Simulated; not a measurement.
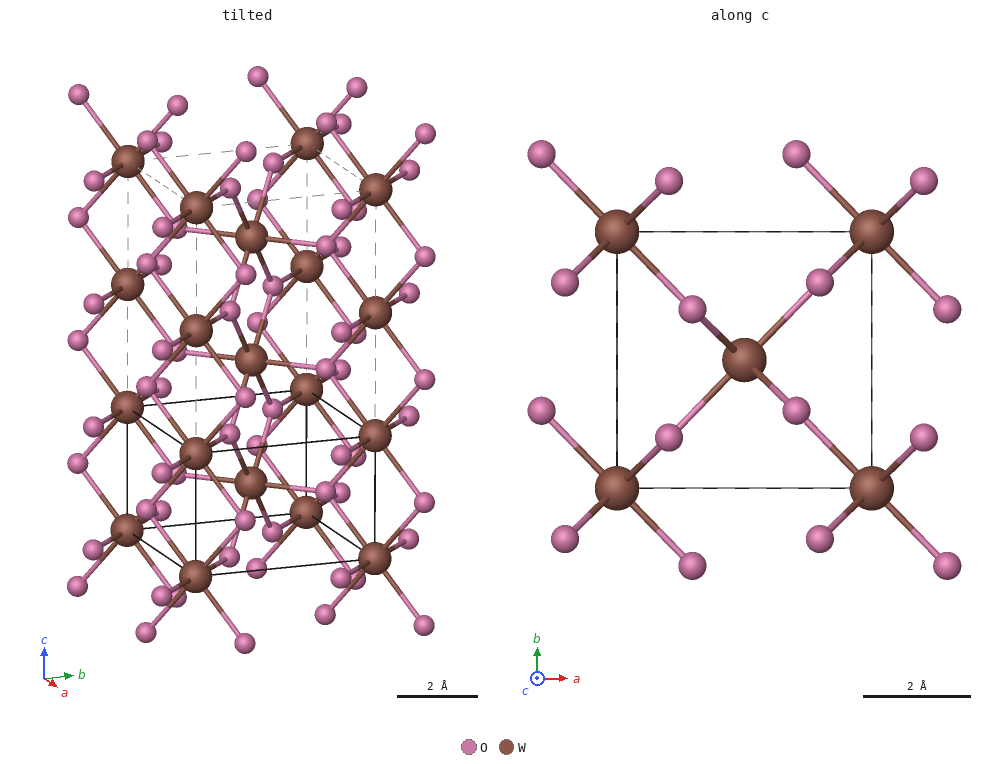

A ball-and-stick rendering, viewed slightly off an axis and along the c axis. One unit cell is drawn solid; the view covers 1×1×3 cells. Some atoms of the next cells are drawn as well. Cell: a = 4.805 Å, b = 4.837 Å, c = 3.213 Å, α = 90.00°, β = 89.59°, γ = 90.00°.

- The solid is WO2.
- Strictly the space group is P2_1/c (No. 14, within 0.01 Å). It is a distorted form of a primitive tetragonal structure, space group P4_2/mnm (No. 136) within 0.25 Å: rutile.
- One cell contains 2 W, 4 O, 6 atoms in all.
- O is linked to three W at about 2.0 to 2.1 Å. About every W there are six O in a distorted octahedral arrangement at about 2.0 to 2.1 Å. Some metal-metal contacts may not be counted.
- The bonds build a three-dimensional framework.

The structure comes from a structure listed in the Materials Project. Earlier steps of the study may have refined or changed the cell and positions. It was set up as input for a calculation with the program.
